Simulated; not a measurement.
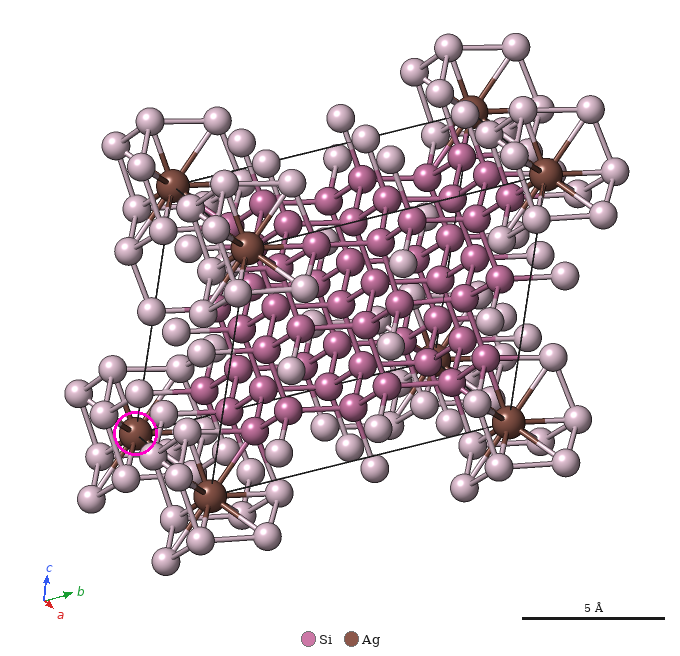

The crystal in a ball-and-stick representation, seen slightly off an axis. The lines enclose the simulation cell; boundary atoms appear with their images. Bonds that leave the box are completed with the atoms at their other ends, in fainter colours.

The composition is Si54Ag.

What extended units do the bonds make?

The bonds build a three-dimensional framework.

Describe the circled atom and its bonds.

It is the only silver atom in the cell, bonded to ten Si at about 2.5 to 2.8 Å.

Its origin is a structure listed in the Materials Project, repeated into a supercell with a point defect put in. Later steps of the study changed the cell or its atoms. The atoms were relaxed in a fixed cell with DFT PBE, scalar-relativistic, plane waves, PAW.

Timing: the PBE relaxation behind this (55 atoms in its input) took 67 s (wall time) on 8 threads of Intel Xeon Platinum 8259CL (Skylake/Cascade Lake), with a peak memory of 7.8 GiB. The host was shared, and the program was a development build.
